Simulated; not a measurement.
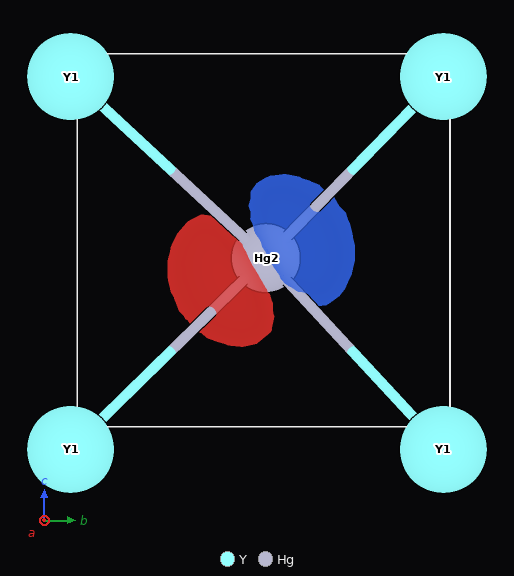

YHg: one atom of the 2-atom cell (and its periodic copies) was moved a little. Density after less density before, blue at +0.6 and red at −0.6 e/Å³, seen along the a axis; cell a = 3.68 Å, b = 3.68 Å, c = 3.68 Å, α = 90.00°, β = 90.00°, γ = 90.00°. The lobes lie largely inside the PAW sphere, where the density is a smoothed one.

Space group Pm-3m.

Method: DFT PBEsol, scalar-relativistic, plane waves, PAW.

### Which atom moved, and which way?

Hg2 moved towards the blue lobe, up and to the right in the picture. In the run the shift was 0.10 Å along [0 2 1] in the axes of the cell drawn.

### What restoring force does the calculation give for this move?

The force on it changes by 0.22 eV/Å along the move, against it: a stiffness of about 2.2 eV/Å² for this sublattice shift.

Of two timed runs behind this (inputs of 2 atoms), the shorter took 12 s of wall time and the longer 54 s, on one thread of Arm Neoverse V1. The hosts were shared with other jobs. The program was a development build.
